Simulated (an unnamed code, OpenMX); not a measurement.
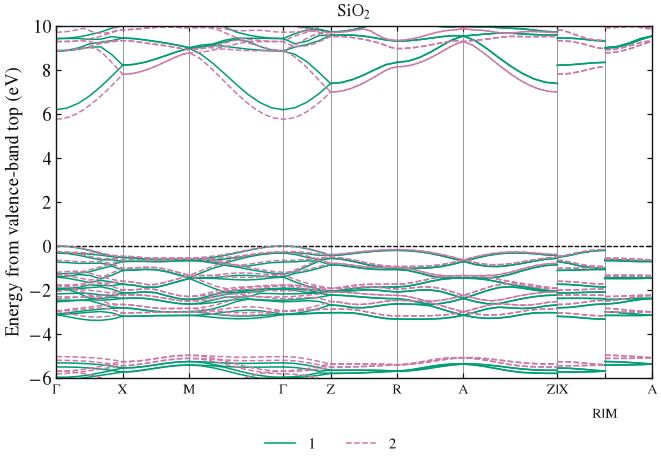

Band structures of SiO2, space group P4_12_12 (No. 92), 12 atoms in the cell (a = 4.982 Å, c = 6.963 Å (tetragonal axes)), by two programs with one functional on the same cell. Each is counted from its own valence-band top.

Which curve is which? The runs: PBE (unnamed code), PBE (OpenMX).

Answer. 1 is PBE (OpenMX); 2 is PBE (unnamed code). PBE (OpenMX) gives a gap of 6.20 eV along the path and PBE (unnamed code) gives a gap of 5.76 eV along the path.

Settings. PBE (OpenMX): OpenMX 2013 PBE set, Si7.0-s2p2d1, O6.0-s2p2d1, grid cutoff 400 Ry, no spin polarisation, no spin-orbit coupling, 7×7×5 k mesh, Fermi-Dirac smearing of 0.05 eV (OpenMX 3.8.5). PBE (unnamed code): unnamed-code PAW, no spin polarisation, no spin-orbit coupling, 6×6×4 k mesh, 420 eV cutoff, Fermi-Dirac smearing of 0.05 eV (unnamed code).

Bands are joined in order of energy. The cell is at 6 GPa in PBE (unnamed code) and 10 GPa in PBE (OpenMX). The cell was measured hot, at 340 K. LDA, GGA and most meta-GGA functionals understate gaps. The usual form of SiO2 is α-quartz. PBE (OpenMX): the basis of atomic orbitals isn't converged, which shifts gaps and empty levels.

Wall-clock with 12 atoms in the input: PBE band structure in the unnamed code, 15 s on 4 threads, on Intel Xeon 6975P-C (Granite Rapids). The hosts were shared, and the unnamed code was a development build.
